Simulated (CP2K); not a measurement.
## Run report: Ni3Si, geometry relaxation (part 3 of 4)

The same run, continued: Ni3Si (4 atoms in the cell); DFT, PBE, Gaussian and plane waves, basis DZVP-MOLOPT-SR-GTH, GTH potentials (CP2K 2026.2); 5×5×5 k-mesh. The structure derives from an entry of the Crystallography Open Database. The geometry comes from this level: r2SCAN.

Geometry of the input (Å; fractional positions):
```
3.4648  0.0000  0.0000
0.0000  3.4648  0.0000
0.0000  -0.0000  3.4648
Si -0.0000  0.0000  0.0000
Ni 0.0000  0.5000  0.5000
Ni 0.5000  -0.0000  0.5000
Ni 0.5000  0.5000  0.0000
```

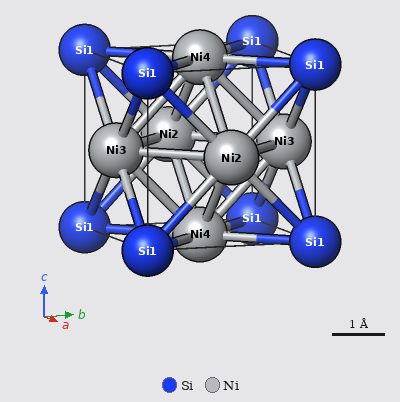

The starting structure (ball-and-stick view of the cell of the calculation, seen slightly off an axis; atoms are numbered from 1 in the order of the input).

## The program's output, continued
```
  ------------------------------------------------------------------------------
     1 Broy./Diag. 0.30E+00    1.8     1.58435959      -513.1705276999 -5.13E+02
     2 Broy./Diag. 0.30E+00    2.3     0.23254747      -503.5781894243  9.59E+00
     3 Broy./Diag. 0.30E+00    2.3     0.10033273      -519.1628242313 -1.56E+01
     4 Broy./Diag. 0.30E+00    2.3     0.04240779      -512.3345993048  6.83E+00
     5 Broy./Diag. 0.30E+00    2.3     0.00511996      -511.6956193342  6.39E-01
     6 Broy./Diag. 0.30E+00    2.3     0.00371337      -511.9558275785 -2.60E-01
     7 Broy./Diag. 0.30E+00    2.3     0.00018281      -511.9552395188  5.88E-04
     8 Broy./Diag. 0.30E+00    2.4     0.00028296      -511.9501865638  5.05E-03
     9 Broy./Diag. 0.30E+00    2.3     0.00020728      -511.9497342402  4.52E-04
    10 Broy./Diag. 0.30E+00    2.3     0.00005670      -511.9499521084 -2.18E-04
    11 Broy./Diag. 0.30E+00    2.3     0.00004547      -511.9496280541  3.24E-04
    12 Broy./Diag. 0.30E+00    2.3     0.00001200      -511.9504966583 -8.69E-04
    13 Broy./Diag. 0.30E+00    2.3     0.00001271      -511.9503632326  1.33E-04
    14 Broy./Diag. 0.30E+00    2.3     0.00000989      -511.9503408942  2.23E-05
    15 Broy./Diag. 0.30E+00    2.4     0.00000398      -511.9503777556 -3.69E-05
    16 Broy./Diag. 0.30E+00    2.4     0.00000283      -511.9503578008  2.00E-05
    17 Broy./Diag. 0.30E+00    2.3     0.00000072      -511.9503322228  2.56E-05

  *** SCF run converged in    17 steps ***

  Electronic density on regular grids:        -58.0000330633       -0.0000330633
  Core density on regular grids:               57.9999999983       -0.0000000017
  Total charge density on r-space grids:       -0.0000330650
  Total charge density g-space grids:          -0.0000330650

  Overlap energy of the core charge distribution:               0.00000000000001
  Self energy of the core charge distribution:               -793.67552844016836
  Core Hamiltonian energy:                                    221.43737307056773
  Hartree energy:                                             112.42363779429462
  Exchange-correlation energy:                                -52.13570406193119
  Electronic entropic energy:                                  -0.00011058565320
  Fermi energy:                                                 0.45374845982742

  Total energy:                                              -511.95033222283996
  Total energy (extrapolated to T->0):                       -511.95027693001339

 ENERGY| Total FORCE_EVAL ( QS ) energy [hartree]           -511.950328390949323

 FORCES| Atomic forces [hartree/bohr]
 FORCES|   Atom     x               y               z               |f|
 FORCES|      1 -2.42218185E-11 -2.41693705E-11 -2.42183448E-11   4.19211544E-11
 FORCES|      2  1.57254583E-08  1.57939566E-08  1.57937769E-08   2.73163411E-08
 FORCES|      3  1.57937637E-08  1.57254403E-08  1.57937594E-08   2.73162091E-08
 FORCES|      4  1.57937618E-08  1.57939768E-08  1.57254432E-08   2.73163354E-08
 FORCES| Sum     4.72887620E-08  4.72892043E-08  4.72887612E-08
 FORCES| Total atomic force                                       8.19067933E-08

 STRESS| Analytical stress tensor [bar]
 STRESS|                        x                   y                   z
 STRESS|      x        1.58426704097E+03  -7.72227227632E-03  -7.72228014143E-03
 STRESS|      y       -7.72227227632E-03   1.58425533166E+03  -7.72226798078E-03
 STRESS|      z       -7.72228014143E-03  -7.72226798078E-03   1.58427467813E+03
 STRESS| 1/3 Trace                                             1.58426568359E+03
 STRESS| Determinant                                           3.97634488401E+09

 STRESS| Eigenvectors and eigenvalues of the analytical stress tensor [bar]
 STRESS|                        1                   2                   3
 STRESS| Eigenvalues   1.58424747946E+03   1.58426975462E+03   1.58427981668E+03
 STRESS|      x           0.462283444056      0.763471201725     -0.451005256608
 STRESS|      y           0.809840213578     -0.570677518902     -0.135963222572
 STRESS|      z           0.361182565780      0.302388646541      0.882104449949

 SPGR STRESS| Symmetrized stress tensor [GPa]
 SPGR STRESS|                        x                   y                   z
 SPGR STRESS|      x        1.58426568359E-01   3.96101720948E-24  -7.92203441896E-24
 SPGR STRESS|      y        3.96101720948E-24   1.58426568359E-01   3.96101720948E-24
 SPGR STRESS|      z       -7.92203441896E-24   3.96101720948E-24   1.58426568359E-01
 SPGR STRESS| 1/3 Trace                                             1.58426568359E-01
 SPGR STRESS| Determinant                                           3.97634488445E-03

 SPGR STRESS| Eigenvectors and eigenvalues of the symmetrized stress tensor [GPa]
 SPGR STRESS|                        1                   2                   3
 SPGR STRESS| Eigenvalues   1.58426568359E-01   1.58426568359E-01   1.58426568359E-01
 SPGR STRESS|      x           0.000000000000      1.000000000000      0.000000000000
 SPGR STRESS|      y           1.000000000000      0.000000000000      0.000000000000
 SPGR STRESS|      z           0.000000000000      0.000000000000      1.000000000000

 OPT| **************************************************************************
 OPT| Step number                                                              3
 OPT| Optimization method                                                   BFGS
 OPT| Total energy [hartree]                                     -511.9503283909
 OPT| Internal pressure [bar]                                    1584.2656835871
 OPT| Effective energy change [hartree]                            -0.0000598111
 OPT| Predicted energy change [hartree]                            -0.0000542260
 OPT| Scaling factor                                                0.0000000000
 OPT| Step size                                                     0.0158912366
 OPT| Trust radius                                                  0.4724315332
 OPT| Decrease in energy                                                     YES
 OPT| Used time [s]                                                       46.636
 OPT|
 OPT| Maximum step size                                             0.0158912366
 OPT| Convergence limit for maximum step size                       0.0030000000
 OPT| Maximum step size is converged                                          NO
 OPT|
 OPT| RMS step size                                                 0.0064875702
 OPT| Convergence limit for RMS step size                           0.0015000000
 OPT| RMS step size is converged                                              NO
 OPT|
 OPT| Maximum gradient                                              0.0002428201
 OPT| Convergence limit for maximum gradient                        0.0003000000
 OPT| Maximum gradient is converged                                          YES
 OPT|
 OPT| RMS gradient                                                  0.0000991309
 OPT| Convergence limit for RMS gradient                            0.0003000000
 OPT| RMS gradient is converged                                              YES
 OPT|
 OPT| Pressure deviation [bar]                                   1584.2656835871
 OPT| Pressure tolerance [bar]                                    300.0000000000
 OPT| Pressure is converged                                                   NO
 OPT| **************************************************************************
 OPT| Estimated peak process memory after this step [MiB]                    420

 --------------------------
 OPTIMIZATION STEP:      4
 --------------------------

 CELL| Volume [angstrom^3]:                                            44.909993
 CELL| Vector a [angstrom]:       3.555     0.000     0.000   |a| =     3.554520
 CELL| Vector b [angstrom]:       0.000     3.555     0.000   |b| =     3.554520
 CELL| Vector c [angstrom]:       0.000     0.000     3.555   |c| =     3.554520
 CELL| Angle (b,c), alpha [degree]:                                    90.000000
 CELL| Angle (a,c), beta  [degree]:                                    90.000000
 CELL| Angle (a,b), gamma [degree]:                                    90.000000
 CELL| Numerically orthorhombic:                                             YES
 CELL| Periodicity                                                           XYZ

 Extrapolation method: initial_guess

 Number of electrons:                                                         58
 Number of occupied orbitals:                                                 29
 Number of molecular orbitals:                                                39

 Number of orbital functions:                                                 91
 Number of independent orbital functions:                                     91

 SCF WAVEFUNCTION OPTIMIZATION

  ------------------------------------------------------------------------------
     1 Broy./Diag. 0.30E+00    1.8     1.58377583      -513.1671173600 -5.13E+02
     2 Broy./Diag. 0.30E+00    2.3     0.23236989      -503.5674668847  9.60E+00
     3 Broy./Diag. 0.30E+00    2.3     0.10032442      -519.1777182265 -1.56E+01
     4 Broy./Diag. 0.30E+00    2.4     0.04242076      -512.3350288281  6.84E+00
     5 Broy./Diag. 0.30E+00    2.3     0.00513702      -511.6961766685  6.39E-01
     6 Broy./Diag. 0.30E+00    2.4     0.00372152      -511.9556826293 -2.60E-01
     7 Broy./Diag. 0.30E+00    2.3     0.00021820      -511.9551887826  4.94E-04
     8 Broy./Diag. 0.30E+00    2.5     0.00028787      -511.9501532858  5.04E-03
     9 Broy./Diag. 0.30E+00    2.4     0.00017519      -511.9497340652  4.19E-04
    10 Broy./Diag. 0.30E+00    2.4     0.00005633      -511.9499495943 -2.16E-04
    11 Broy./Diag. 0.30E+00    2.3     0.00004578      -511.9496153149  3.34E-04
    12 Broy./Diag. 0.30E+00    2.3     0.00001254      -511.9505005901 -8.85E-04
    13 Broy./Diag. 0.30E+00    2.3     0.00001110      -511.9503734023  1.27E-04
    14 Broy./Diag. 0.30E+00    2.3     0.00001001      -511.9503625026  1.09E-05
    15 Broy./Diag. 0.30E+00    2.4     0.00000237      -511.9503730235 -1.05E-05
    16 Broy./Diag. 0.30E+00    2.3     0.00000197      -511.9503425712  3.05E-05
    17 Broy./Diag. 0.30E+00    2.3     0.00000083      -511.9503331550  9.42E-06

  *** SCF run converged in    17 steps ***

  Electronic density on regular grids:        -58.0000332966       -0.0000332966
  Core density on regular grids:               57.9999999984       -0.0000000016
  Total charge density on r-space grids:       -0.0000332983
  Total charge density g-space grids:          -0.0000332983

  Overlap energy of the core charge distribution:               0.00000000000001
  Self energy of the core charge distribution:               -793.67552844016836
  Core Hamiltonian energy:                                    221.43508109178691
  Hartree energy:                                             112.42484859193382
  Exchange-correlation energy:                                -52.13462375073372
  Electronic entropic energy:                                  -0.00011064786785
  Fermi energy:                                                 0.45323150107694

  Total energy:                                              -511.95033315499154
  Total energy (extrapolated to T->0):                       -511.95027783105763

 ENERGY| Total FORCE_EVAL ( QS ) energy [hartree]           -511.950329092128129

 FORCES| Atomic forces [hartree/bohr]
 FORCES|   Atom     x               y               z               |f|
 FORCES|      1 -2.38328469E-11 -2.37938439E-11 -2.38468382E-11   4.12652794E-11
 FORCES|      2  1.55089766E-08  1.55763604E-08  1.55763599E-08   2.69401995E-08
 FORCES|      3  1.55763445E-08  1.55089885E-08  1.55763612E-08   2.69401978E-08
 FORCES|      4  1.55763339E-08  1.55763751E-08  1.55089848E-08   2.69401977E-08
 FORCES| Sum     4.66378222E-08  4.66379302E-08  4.66378591E-08
 FORCES| Total atomic force                                       8.07791613E-08

 STRESS| Analytical stress tensor [bar]
 STRESS|                        x                   y                   z
 STRESS|      x        2.15833787613E+01  -8.09622324395E-03  -8.09623358074E-03
 STRESS|      y       -8.09622324395E-03   2.16557896440E+01  -8.09623159997E-03
 STRESS|      z       -8.09623358074E-03  -8.09623159997E-03   2.16640058165E+01
 STRESS| 1/3 Trace                                             2.16343914073E+01
 STRESS| Determinant                                           1.01258627720E+04

 STRESS| Eigenvectors and eigenvalues of the analytical stress tensor [bar]
 STRESS|                        1                   2                   3
 STRESS| Eigenvalues   2.15815085486E+01   2.16525991770E+01   2.16690664962E+01
 STRESS|      x           0.986892182101     -0.157815537223     -0.033735398599
 STRESS|      y           0.119399339958      0.854665631285     -0.505262759679
 STRESS|      z           0.108570799597      0.494611883108      0.862305900805

 SPGR STRESS| Symmetrized stress tensor [GPa]
 SPGR STRESS|                        x                   y                   z
 SPGR STRESS|      x        2.16343914073E-03  -7.92203441896E-24   3.96101720948E-24
 SPGR STRESS|      y       -7.92203441896E-24   2.16343914073E-03  -7.92203441896E-24
 SPGR STRESS|      z        3.96101720948E-24  -7.92203441896E-24   2.16343914073E-03
 SPGR STRESS| 1/3 Trace                                             2.16343914073E-03
 SPGR STRESS| Determinant                                           1.01259096490E-08

 SPGR STRESS| Eigenvectors and eigenvalues of the symmetrized stress tensor [GPa]
 SPGR STRESS|                        1                   2                   3
 SPGR STRESS| Eigenvalues   2.16343914073E-03   2.16343914073E-03   2.16343914073E-03
 SPGR STRESS|      x           1.000000000000      0.000000000000      0.000000000000
 SPGR STRESS|      y           0.000000000000      0.000000000000      1.000000000000
 SPGR STRESS|      z           0.000000000000      1.000000000000      0.000000000000

 OPT| **************************************************************************
 OPT| Step number                                                              4
 OPT| Optimization method                                                   BFGS
 OPT| Total energy [hartree]                                     -511.9503290921
 OPT| Internal pressure [bar]                                      21.6343914073
 OPT| Effective energy change [hartree]                            -0.0000007012
 OPT| Predicted energy change [hartree]                            -0.0000006916
 OPT| Scaling factor                                                0.0000000000
 OPT| Step size                                                     0.0018989173
 OPT| Trust radius                                                  0.4724315332
 OPT| Decrease in energy                                                     YES
 OPT| Used time [s]                                                       46.919
 OPT|
 OPT| Maximum step size                                             0.0018989173
 OPT| Convergence limit for maximum step size                       0.0030000000
 OPT| Maximum step size is converged                                         YES
 OPT|
 OPT| RMS step size                                                 0.0007752297
 OPT| Convergence limit for RMS step size                           0.0015000000
 OPT| RMS step size is converged                                             YES
 OPT|
 OPT| Maximum gradient                                              0.0000033178
 OPT| Convergence limit for maximum gradient                        0.0003000000
 OPT| Maximum gradient is converged                                          YES
 OPT|
 OPT| RMS gradient                                                  0.0000013545
 OPT| Convergence limit for RMS gradient                            0.0003000000
 OPT| RMS gradient is converged                                              YES
 OPT|
 OPT| Pressure deviation [bar]                                     21.6343914073
 OPT| Pressure tolerance [bar]                                    300.0000000000
 OPT| Pressure is converged                                                  YES
 OPT| **************************************************************************
 OPT| Estimated peak process memory after this step [MiB]                    420

 *******************************************************************************
 ***                    GEOMETRY OPTIMIZATION COMPLETED                      ***
 *******************************************************************************

 write_final_structure: Optimization converged, writing XYZ file gladly:
  run-FINAL-1_4.xyz

 write_final_structure: Optimization converged, writing CIF file gladly:
  run-FINAL-1_4.cif

 write_final_structure: Done!

                    Reevaluating energy at the minimum

 CELL| Volume [angstrom^3]:                                            44.909993
 CELL| Vector a [angstrom]:       3.555     0.000     0.000   |a| =     3.554520
 CELL| Vector b [angstrom]:       0.000     3.555     0.000   |b| =     3.554520
 CELL| Vector c [angstrom]:       0.000     0.000     3.555   |c| =     3.554520
 CELL| Angle (b,c), alpha [degree]:                                    90.000000
 CELL| Angle (a,c), beta  [degree]:                                    90.000000
 CELL| Angle (a,b), gamma [degree]:                                    90.000000
 CELL| Numerically orthorhombic:                                             YES
 CELL| Periodicity                                                           XYZ

 Extrapolation method: initial_guess

 Number of electrons:                                                         58
 Number of occupied orbitals:                                                 29
 Number of molecular orbitals:                                                39

 Number of orbital functions:                                                 91
 Number of independent orbital functions:                                     91

 SCF WAVEFUNCTION OPTIMIZATION

  ------------------------------------------------------------------------------
     1 Broy./Diag. 0.30E+00    1.8     1.58377583      -513.1671174222 -5.13E+02
     2 Broy./Diag. 0.30E+00    2.3     0.23236989      -503.5674668847  9.60E+00
     3 Broy./Diag. 0.30E+00    2.3     0.10032442      -519.1777182265 -1.56E+01
     4 Broy./Diag. 0.30E+00    2.3     0.04242076      -512.3350288281  6.84E+00
     5 Broy./Diag. 0.30E+00    2.3     0.00513702      -511.6961766686  6.39E-01
     6 Broy./Diag. 0.30E+00    2.3     0.00372152      -511.9556826293 -2.60E-01
     7 Broy./Diag. 0.30E+00    2.3     0.00021820      -511.9551887827  4.94E-04
     8 Broy./Diag. 0.30E+00    2.3     0.00028787      -511.9501532858  5.04E-03
     9 Broy./Diag. 0.30E+00    2.3     0.00017519      -511.9497340652  4.19E-04
    10 Broy./Diag. 0.30E+00    2.3     0.00005633      -511.9499495943 -2.16E-04
    11 Broy./Diag. 0.30E+00    2.3     0.00004578      -511.9496153149  3.34E-04
    12 Broy./Diag. 0.30E+00    2.3     0.00001254      -511.9505005901 -8.85E-04
    13 Broy./Diag. 0.30E+00    2.5     0.00001110      -511.9503734023  1.27E-04
    14 Broy./Diag. 0.30E+00    2.3     0.00001001      -511.9503625025  1.09E-05
    15 Broy./Diag. 0.30E+00    2.3     0.00000237      -511.9503730234 -1.05E-05
    16 Broy./Diag. 0.30E+00    2.3     0.00000197      -511.9503425712  3.05E-05
    17 Broy./Diag. 0.30E+00    2.3     0.00000083      -511.9503331547  9.42E-06

  *** SCF run converged in    17 steps ***

  Electronic density on regular grids:        -58.0000332967       -0.0000332967
  Core density on regular grids:               57.9999999984       -0.0000000016
  Total charge density on r-space grids:       -0.0000332983
  Total charge density g-space grids:          -0.0000332983

  Overlap energy of the core charge distribution:               0.00000000000001
  Self energy of the core charge distribution:               -793.67552844016836
  Core Hamiltonian energy:                                    221.43508109215816
  Hartree energy:                                             112.42484859184411
  Exchange-correlation energy:                                -52.13462375075511
  Electronic entropic energy:                                  -0.00011064786793
  Fermi energy:                                                 0.45323150107755

  Total energy:                                              -511.95033315473131
  Total energy (extrapolated to T->0):                       -511.95027783079735

 ENERGY| Total FORCE_EVAL ( QS ) energy [hartree]           -511.950333154731311
```

Run time: the PBE relaxation behind this (4 atoms in its input) took 4.4 min (wall time) on 2 threads of Intel Xeon Platinum 8259CL (Skylake/Cascade Lake). The command was `cp2k.psmp -i run.inp`. The host was shared with other jobs.
